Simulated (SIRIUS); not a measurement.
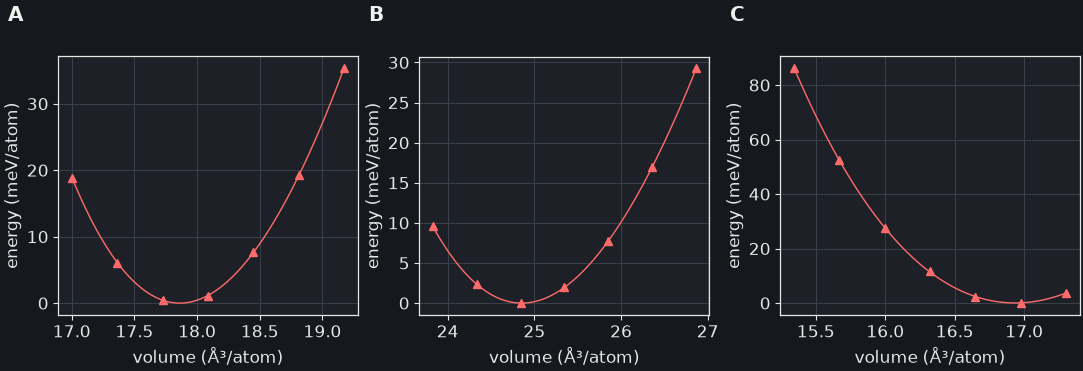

Each panel shows the energy against volume for one of these solids: InRh, Pm-3m (No. 221); SbAs, R-3m (No. 166); ZrS, Fm-3m (No. 225).

Method: all-electron LAPW DFT, no spin polarisation; energies at scaled volumes of the given cell, shape and fractions fixed, counted from the fit's minimum, third-order Birch-Murnaghan fit (SIRIUS 7.12.0). Level: PBE.

### Match the panels to the solids.

A is ZrS (energy from 0.48 meV/atom to 35.39 meV/atom, V0 17.86 Å³/atom, B0 134 GPa); B is SbAs (energy from −0.01 meV/atom to 29.26 meV/atom, V0 24.85 Å³/atom, B0 66.7 GPa); C is InRh (energy from −0.03 meV/atom to 86.31 meV/atom, V0 16.93 Å³/atom, B0 153 GPa).

For SbAs, limits of the calculation: the atomic fractions, and in a volume scan the shape, are frozen while scaling, which makes layered, chain and framework solids too stiff.

Timing: 3 timed runs behind this (PBE equation of state; inputs of 2 atoms) took 4.5 to 16 min of wall time each, on one thread of various Arm Neoverse processors. The hosts were shared with other jobs.
